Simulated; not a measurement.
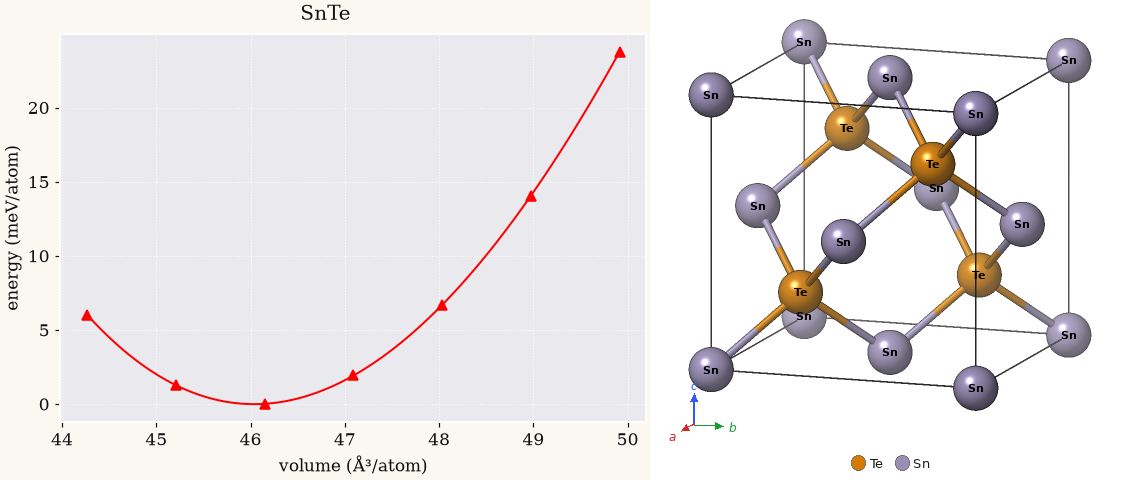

Calculation: plane-wave DFT, no spin polarisation; energies at scaled volumes of the given cell, shape and fractions fixed, counted from the fit's minimum, third-order Birch-Murnaghan fit. Level: PBE0.

- k mesh: 4×4×4
- occupations: Fermi–Dirac
- smearing width: 0.05 eV
- potentials: built-in PAW
- wave cutoff: 420 eV
- density cutoff: 1680 eV

Cell as given: a = 5.107 Å, b = 5.107 Å, c = 5.107 Å, α = 60.00°, β = 60.00°, γ = 60.00°; 2 atoms.

Figure. Energy against volume for SnTe, space group F-43m (No. 216). The conventional cell is drawn beside the plot.

A third-order Birch–Murnaghan fit gives V0 = 46.04 Å³/atom, B0 = 26.6 GPa and B′ = 3.8. The energy is 6.03 meV/atom at volume 44.27 Å³/atom and 23.77 meV/atom at 49.92 Å³/atom; the lowest computed point is at volume 46.15 Å³/atom (0.02 meV/atom).

Run time: the PBE0 equation of state behind this (2 atoms in its input) took 14 min of wall time on 2 threads of Intel Xeon at 2.5 GHz (Skylake/Cascade Lake). The host was shared, so the time is rough. The program was a development build.
